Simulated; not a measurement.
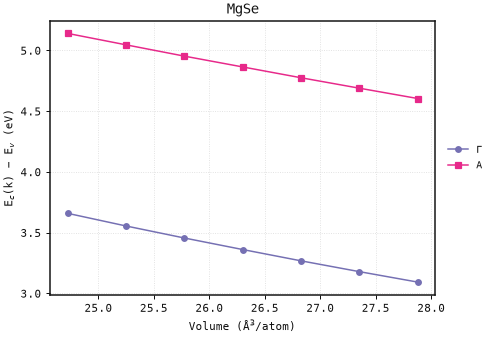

Lowest conduction level at each named k point, counted from the valence-band top at Γ.

System: wurtzite MgSe, space group P6_3mc (No. 186), 4 atoms in the cell. The cell is scaled at fixed shape and fractional positions. At 26.30 Å³/atom, a = 4.221 Å, c = 6.817 Å (hexagonal axes). Level of theory: r2SCAN, all-electron LAPW, no spin polarisation, no spin-orbit coupling, 7×7×4 k mesh, Fermi-Dirac smearing of 0.05 eV.

Q: How does each level move from 24.72 Å³/atom to 27.88 Å³/atom?

A: Γ falls by 0.57 eV and A falls by 0.54 eV.

Q: Which of these conduction levels is lowest, and does that change?

A: The lowest is the one at Γ, over the whole range, so among these points the gap stays direct.

Q: What are the deformation potentials dE/d ln V?

A: Straight lines against ln V have slopes of −4.7 eV at Γ and −4.5 eV at A.

The values:
| volume | Γ (eV) | A (eV) | pressure (GPa) |
| --- | --- | --- | --- |
| 24.72 Å³/atom | 3.66 | 5.14 | 3.5 |
| 25.25 Å³/atom | 3.55 | 5.05 | 2.2 |
| 25.78 Å³/atom | 3.46 | 4.95 | 1.0 |
| 26.30 Å³/atom | 3.36 | 4.86 | 0.0 |
| 26.83 Å³/atom | 3.27 | 4.78 | −1.0 |
| 27.35 Å³/atom | 3.18 | 4.69 | −1.8 |
| 27.88 Å³/atom | 3.09 | 4.60 | −2.6 |

Spin-orbit coupling is left out, which matters for Se. LDA, GGA and most meta-GGA functionals understate gaps. The usual form of MgSe is rocksalt.

Wall-clock times with 4 atoms in the input: r2SCAN single point (6 runs), 16 to 18 s each; r2SCAN band structure, 20 s. They ran on 2 threads of Arm Neoverse V2. Launch command: `dft run input.yaml --threads 2 --pin off --max-ram 6144MiB --backend cpu --events-out ev --progress --plain --runs-dir out`. This isn't a like-for-like benchmark. The hosts were shared, so the times are rough. The program was a development build.
